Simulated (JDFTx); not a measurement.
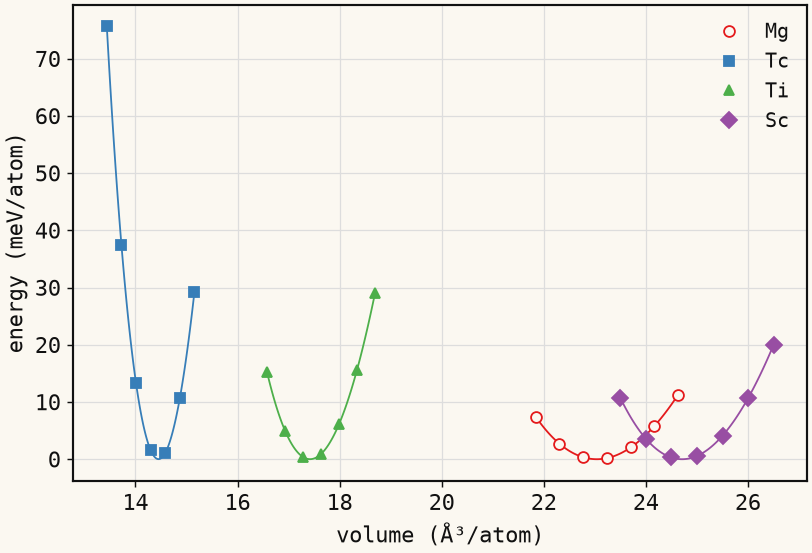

Method: plane-wave DFT, no spin polarisation; energies at scaled volumes of the given cell, shape and fractions fixed, counted from the fit's minimum, third-order Birch-Murnaghan fit (JDFTx 1.7.0 (patched build)). Level: PBE.

occupations Fermi–Dirac; smearing width 0.05 eV; potentials PseudoDojo SR PBE 0.5 standard.

Figure. Energy against volume, with one curve for each element, for Mg, Sc, Tc and Ti (all in space group P6_3/mmc (No. 194)).

Settings that differ: Mg: density cutoff 4570 eV, wave cutoff 1140 eV, k mesh 10×10×5; Tc: density cutoff 9140 eV, wave cutoff 1140 eV, k mesh 11×11×6; Ti: density cutoff 4570 eV, wave cutoff 1140 eV, k mesh 10×10×6; Sc: density cutoff 4240 eV, wave cutoff 1060 eV, k mesh 9×9×5.

The fitted equilibrium volumes, smallest first, are Tc 14.453, Ti 17.421, Mg 23.039, Sc 24.710 Å³/atom. The fitted bulk moduli, smallest first, are Mg 35.8, Sc 54.2, Ti 111.1, Tc 298.7 GPa.

Limits of the calculation: forces may be off by hundredths of eV/Å (Mg, Ti, Sc); the atomic fractions, and in a volume scan the shape, are frozen while scaling, which makes layered, chain and framework solids too stiff.
